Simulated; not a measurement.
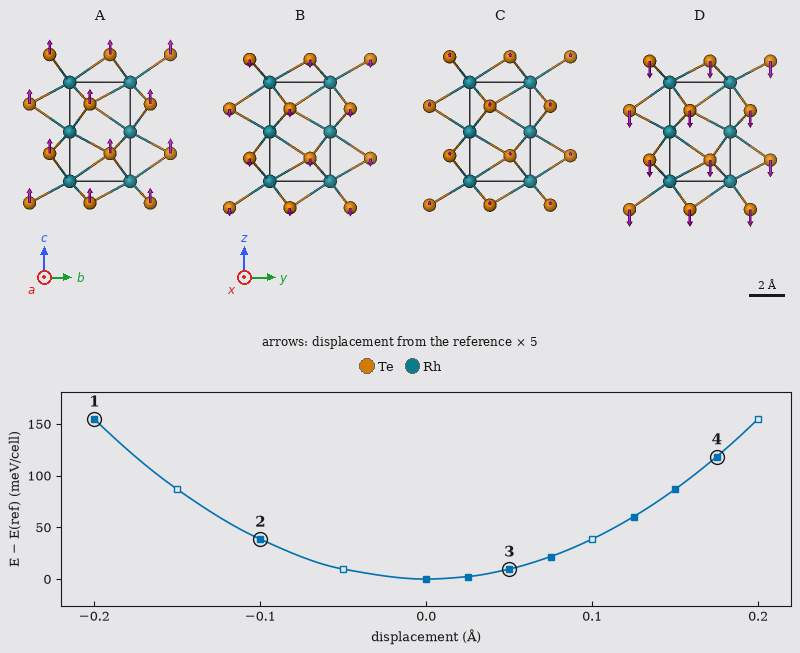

Energy scan for solid TeRh (P6_3/mmc), in which the whole Te sublattice is shifted rigidly, along Cartesian [0 0 1], all else fixed. The frames are shuffled; the numbered points of the plot belong to them. Hollow markers are points alike by symmetry, not computed again. Style: ball-and-stick. Shown: the cell of the calculation, along the a axis. Purple arrows: displacements from the reference.

The calculation used DFT r2SCAN, scalar-relativistic, plane waves, PAW. (plane-wave cutoff 500 eV; k-point mesh 12 × 12 × 8; occupations gaussian; smearing width 0.15 eV; no spin polarisation). Energies (free energies at the smearing named) are counted from the cell as listed in its source, which wasn't relaxed.

> Which frame belongs to which numbered point?

Point 1 is frame D (the displacement −0.20 Å, 154.9 meV/cell); 2 is frame B (the displacement −0.10 Å, 38.7 meV/cell); 3 is frame C (the displacement 0.05 Å, 9.7 meV/cell); 4 is frame A (the displacement 0.175 Å, 118.3 meV/cell). The lowest computed point lies at the displacement 0.00 Å (0.0 meV/cell). The curvature at zero is about 7.8 eV/Å² per cell. The well is symmetric. At the highest point the shortest interatomic distance is 2.60 Å, against 2.70 Å in the reference. The distortion takes the space group from P6_3/mmc to P6_3mc.

Time and hardware: 9 of the runs behind this (r2SCAN single point; inputs of 4 atoms) took 45 s to 1.7 min of wall time each (median 76 s), on one thread of Arm Neoverse V1. Launch command: `dft run input.yaml --threads 1 --pin off --max-ram 2560MiB --backend cpu --events-out ev --progress --plain --runs-dir out`. The hosts were shared, so the times are rough. The program was a development build.
